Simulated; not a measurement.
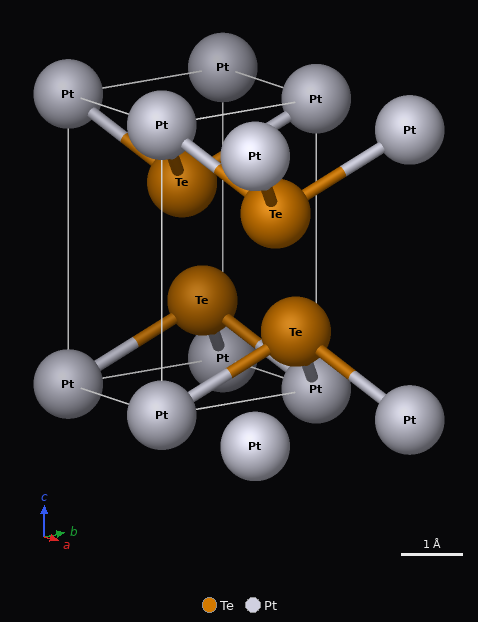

*The structure as given in the input (ball-and-stick view of the cell of the calculation, repeated 2 × 1 × 1, seen slightly off an axis).*

Near neighbours in the crystal (not all of them lie inside the picture): Te has 3 Pt at 2.70 Å; Pt has 6 Te at 2.70 Å.

**PtTe2: single-point calculation**

- system: PtTe2 (P-3m1, 3 atoms in the cell)
- method: DFT LDA, scalar-relativistic, plane waves, PAW, PAW set soft_1, no spin polarisation

The structure derives from an entry of the Crystallography Open Database.

## The program's output
```
Warning: [file] the record states the generating functional pbe (its physics header spells it `PBE`), which answers neither for hamiltonian.xc's functional nor for the lda family's — results may be inconsistent (PPs are generated against a specific XC)
Warning: [file] the record states the generating functional pbe (its physics header spells it `PBE`), which answers neither for hamiltonian.xc's functional nor for the lda family's — results may be inconsistent (PPs are generated against a specific XC)
Engine: dft, aarch64-unknown-linux-gnu
Pseudopotentials: kind: paw
Pseudopotential: Te, paw, valence charge 16, recommended cutoff 420 eV (normal), [file]
Pseudopotential: Pt, paw, valence charge 18, recommended cutoff 420 eV (normal), [file]
Functional definition: SPW92
  exchange = slater_x
  correlation = pw_c
Crystal: 3 atoms, lattice volume = 71.238 Å³
Basis set: ecut = 420 eV, 1349 PW (Γ)
Bands: 30, of which v1, the nominal top of the filled ones, is band 25 counted from 1 (24 counted from 0)
Symmetry: 12 space group operations
Space group: P-3m1 (ITA 164), of the structure as read, at distance tolerance 4.1e-5 Å
k-points: 162 of 1440
Non-local potential: Te, projectors of the file, l = 0: 2, l = 1: 2, l = 2: 2, l = 3: 1
Non-local potential: Pt, projectors of the file, l = 0: 3, l = 1: 2, l = 2: 2, l = 3: 1
PAW form: soft (Blöchl's): semilocal exchange-correlation on the pseudo side does not see the compensation charge
PAW frozen core: Te, regenerated for the run's functional, and the local potential with it (the file was generated under x = pbe(κ = 0.804, μ = 0.2195149727645171), c = pbe(β = 0.06672455060314922))
PAW frozen core: Pt, regenerated for the run's functional, and the local potential with it (the file was generated under x = pbe(κ = 0.804, μ = 0.2195149727645171), c = pbe(β = 0.06672455060314922))
PAW one-centre angular grid: Te, 590 points (default); XC on 64 Gauss nodes
PAW one-centre angular grid: Pt, 590 points (default); XC on 64 Gauss nodes
Initial density: superposition of atomic densities (chi_scale 0.1, normalization cell, long waves kept (reshape's long-wave potential 0.00 eV rms))
Initial wavefunctions: pseudopotential atomic-orbital guess
Functional: x = slater, c = lda
SCF iter   1: F=—  HF=-25903.053566 eV  |F-HF|=—  |Δ(HF+E_count)|=         —  Δρ=7.85e-2  dr2=5.83e0  ethr=3.10e-3  ⟨swp⟩=7.4  Hψ=22332  notcnv=0
preconditioner: auto → Kerker (q_TF=auto, 2.572 Å⁻¹)  [metal: Δε(μ)=0.017 eV  Ē_g=8.853 eV  σ=0.150 eV  W_gap=0.07  n_scr=20 (ndim 8)  ℏωp=20.6 eV  f_vac=0.002  D(μ)=0.49/eV (n_scr^D=0)]
SCF iter   2: F=—  HF=-25902.222186 eV  |F-HF|=—  |Δ(HF+E_count)|=   8.31e-1  Δρ=3.58e-2  dr2=1.26e0  ethr=3.10e-3  ⟨swp⟩=2.0  Hψ=7766  notcnv=0  defer=73
SCF iter   3: F=—  HF=-25902.018637 eV  |F-HF|=—  |Δ(HF+E_count)|=   2.04e-1  Δρ=5.26e-3  dr2=1.63e-2  ethr=2.51e-3  ⟨swp⟩=2.0  Hψ=6616  notcnv=0  defer=75
SCF iter   4: F=—  HF=-25902.017009 eV  |F-HF|=—  |Δ(HF+E_count)|=   1.63e-3  Δρ=7.04e-4  dr2=5.82e-4  ethr=3.27e-5  ⟨swp⟩=2.2  Hψ=8976  notcnv=0  defer=72
SCF iter   5: F=—  HF=-25902.016931 eV  |F-HF|=—  |Δ(HF+E_count)|=   7.75e-5  Δρ=2.54e-4  dr2=8.45e-5  ethr=1.16e-6  ⟨swp⟩=2.4  Hψ=7239  notcnv=0  defer=72
SCF iter   6: F=—  HF=-25902.016910 eV  |F-HF|=—  |Δ(HF+E_count)|=   2.14e-5  Δρ=8.30e-5  dr2=9.50e-6  ethr=1.69e-7  ⟨swp⟩=2.5  Hψ=8469  notcnv=0  defer=72
SCF iter   7: F=—  HF=-25902.016908 eV  |F-HF|=—  |Δ(HF+E_count)|=   2.38e-6  Δρ=2.89e-5  dr2=1.06e-6  ethr=1.90e-8  ⟨swp⟩=2.0  Hψ=8051  notcnv=0  defer=72
SCF iter   8: F=—  HF=-25902.016907 eV  |F-HF|=—  |Δ(HF+E_count)|=   2.93e-7  Δρ=9.94e-6  dr2=1.50e-7  ethr=2.12e-9  ⟨swp⟩=3.0  Hψ=8510  notcnv=0  defer=72
SCF iter   9: F=-25902.016907 eV  HF=-25902.016907 eV  |F-HF|=6.77e-9  |Δ(HF+E_count)|=   3.07e-8  Δρ=3.70e-6  dr2=1.33e-8  ethr=2.00e-10  ⟨swp⟩=12.9  Hψ=34978  notcnv=0
SCF 1 converged in 9 iterations: F = -25902.016907 eV  dr2 = 1.33e-8
  greatest PAW one-centre occupation: 1.000 electrons in one spin orbital (limit 2), on the Pt atom at site 2 (counted from 0), in its partial waves of l = 0
SCF converged after 9 iterations
Free energy (F): -25902.016907 eV
Harris-Foulkes:  -25902.016907 eV  (|F-HF|=6.77e-9)
Internal energy: -25902.005150 eV  (E = F + TS)
E sigma→0 (E₀):  -25902.011029 eV
Entropy (-TS):   -0.011757 eV (-3.919 meV/atom)
Fermi energy:    13.959680 eV
--- Per-component energies (eV) ---
  E_band       = -687.055713
  E_kinetic    = 946.874972
  E_local      = -4978.202753  (includes V_loc(G=0)·N_el)
  E_nonlocal   = 352.386218
  E_hartree    = 2294.772239
  E_xc         = -477.381658
  E_vxc        = -479.289016  (∫ρ·V_xc dr)
  E_paw        = -18243.152998  (= ΣΔE_a)
  E_vpaw       = -1118.377529  (= ΣTr[D̂ρ^β])
  E_aug_tail   = 0.001191  (compensation charges beyond the density's cutoff)
  E_ewald      = -5799.123553
  E_core_change = 1.821192  (= ΣΔE_core)
  E_smearing   = -0.011757  (= −TS)
  E_closure    = -0.000000  (closes the sum)
  Σ components = -25902.016907   (vs F -25902.016907, Δ=0.00e0)
--- Forces (eV/Å), atoms counted from 1 ---
  atom   1  Te     0.00000000    -0.00000000     0.04141770
  atom   2  Te     0.00000000     0.00000000    -0.04141770
  atom   3  Pt    -0.00000000    -0.00000000     0.00000000
  max |Σ_I F_I| component: 2.10e-30 eV/Å
--- Stress (GPa, compression-positive) ---
       -3.488349      -0.000000      -0.000000
       -0.000000      -3.488349      -0.000000
       -0.000000       0.000000       1.905284
  P = ⅓ Tr σ = -1.6905 GPa (-16.905 kbar)
--- Band table (eV; the first three rows and the last of 162) ---
  k-point 0: bands = ["-85.2734", "-39.3874", "-39.3874", "-39.2035", "-23.5083", "-23.5083", "-23.4913", "-23.4839", "-23.4839", "-23.4837", "-23.4837", "-23.4796", "-23.4710", "-23.4710", "-0.3384", "3.6815", "7.3838", "8.0921", "8.0921", "10.3062", "10.3062", "11.5372", "13.2858", "13.2858", "14.5903", "14.5903", "15.6493", "16.1884", "17.7304", "19.8635"]
  k-point 1: bands = ["-85.2734", "-39.3874", "-39.3874", "-39.2035", "-23.5079", "-23.5079", "-23.4911", "-23.4859", "-23.4859", "-23.4820", "-23.4820", "-23.4798", "-23.4711", "-23.4711", "-0.2815", "3.4615", "7.6314", "8.1071", "8.1071", "10.2972", "10.2972", "11.5486", "13.1615", "13.1615", "14.7540", "14.7540", "15.3138", "16.2958", "17.9756", "19.7605"]
  k-point 2: bands = ["-85.2734", "-39.3874", "-39.3874", "-39.2036", "-23.5069", "-23.5069", "-23.4904", "-23.4882", "-23.4882", "-23.4804", "-23.4804", "-23.4803", "-23.4714", "-23.4714", "-0.1122", "2.9402", "8.1471", "8.1471", "8.2285", "10.2754", "10.2754", "11.5828", "12.9023", "12.9023", "14.5641", "15.1324", "15.1324", "16.6733", "18.4264", "19.4927"]
  k-point 161: bands = ["-85.2734", "-39.3890", "-39.3890", "-39.2034", "-23.4993", "-23.4955", "-23.4955", "-23.4849", "-23.4829", "-23.4829", "-23.4818", "-23.4799", "-23.4781", "-23.4781", "2.0951", "2.0951", "7.6952", "7.6952", "8.0300", "9.6794", "10.0289", "10.0289", "10.6686", "11.3038", "11.3038", "16.8893", "16.8893", "19.6067", "20.4204", "21.4071"]
```

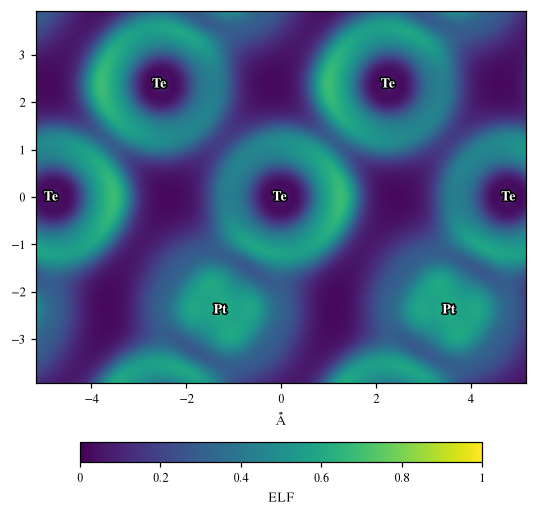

*ELF on the (110) plane of the conventional cell.*

The section cuts through Te and Pt sites. Te–Pt (2.70 Å): the ELF is about 0.50 at the midpoint. The strong features right at Pt lie inside the PAW spheres (semicore, d or f shells) and say nothing about bonding. The fields are those of the smooth PAW valence density.

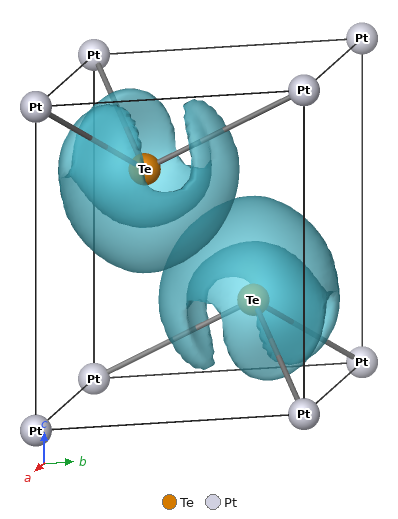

*Isosurface of the ELF at 0.5 (cyan), seen slightly off an axis. Core shells and regions of very low density are left out. Sticks mark near contacts. The outline is the cell set on symmetry axes.*

Profiles from the grid: Te–Pt (2.70 Å): the ELF is about 0.50 at the midpoint.

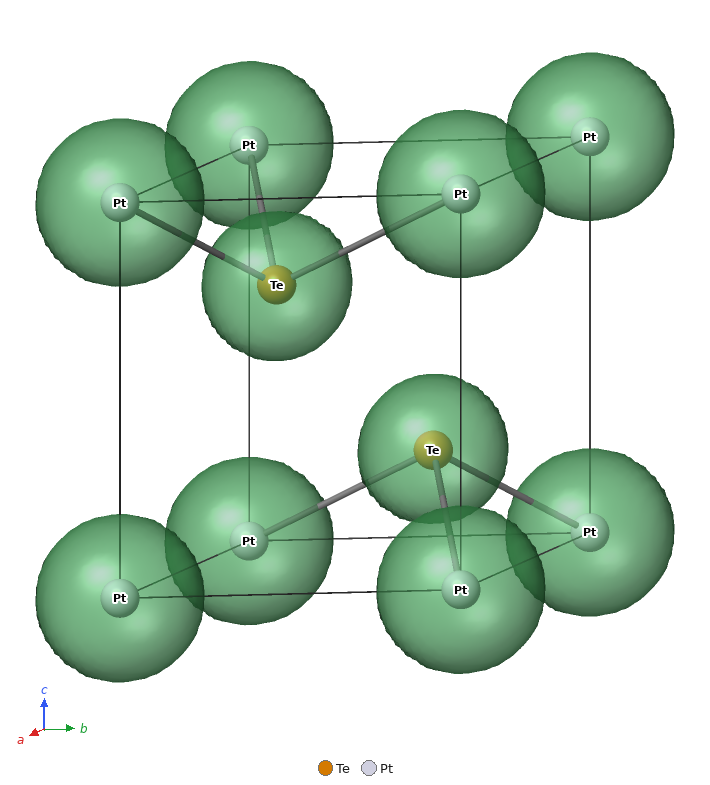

*Isosurface of the valence electron density at 0.8 e/Å³ (green), seen slightly off an axis. Sticks mark near contacts. The outline is the cell set on symmetry axes.*

At this value the density breaks into separate islands; it holds about 70 % of the electrons treated as valence (semicore included). It is pinched off along the Te–Pt (2.70 Å) contacts. On the grid the lowest density along these lines, outside the cores, is 0.48 e/Å³ (Te–Pt, 2.70 Å).

The run was set up as follows.

## The input
```yaml
crystal:
  lattice:
    - [4.1289392414, 0.0, 0.0]
    - [-2.0644696207, 3.5757662738, 0.0]
    - [0.0, 0.0, 4.8250783975]
  atoms:
    - { symbol: Te, position: [0.3333333333, 0.6666666667, 0.2633098781] }
    - { symbol: Te, position: [0.6666666667, 0.3333333333, 0.7366901219] }
    - { symbol: Pt, position: [0.0, 0.0, 0.0] }
basis:
  ecutwfc: 420
kpoints:
  mp_grid: { grid: [12, 12, 10] }
hamiltonian:
  xc: lda
  pseudopotentials: { kind: paw, paw: { folder: soft_1 } }
scf:
  occupations: { method: gaussian, width: 0.15 }
output:
  forces: true
  stress: true
  eigenvalues: true
  write_density: true
  write_potential: true
  elf: true
  volumetric_format: npy
```

Run as:
```bash
dft run input.yaml --threads 1 --pin off --max-ram 2048MiB --backend cpu --events-out ev --progress --plain --runs-dir out
```

## Key numbers

```csv
quantity,value
outcome,converged
space group (tolerance 0.01 Å),P-3m1 (164)
electrons treated,50
free energy,−25902.0169 eV
Fermi energy,13.960 eV
gap on the k-point mesh,none (metallic)
pressure,−1.69 GPa
largest force (length of the vector),0.041 eV/Å
hardware,"1 thread of Arm Neoverse N1, 98 GiB of memory available, shared host"
wall time,44 s
peak memory,0.48 GiB
```

## Remarks

Warnings of the run: the PAW datasets were made with another functional. Spin–orbit coupling is left out, which matters for Pt.
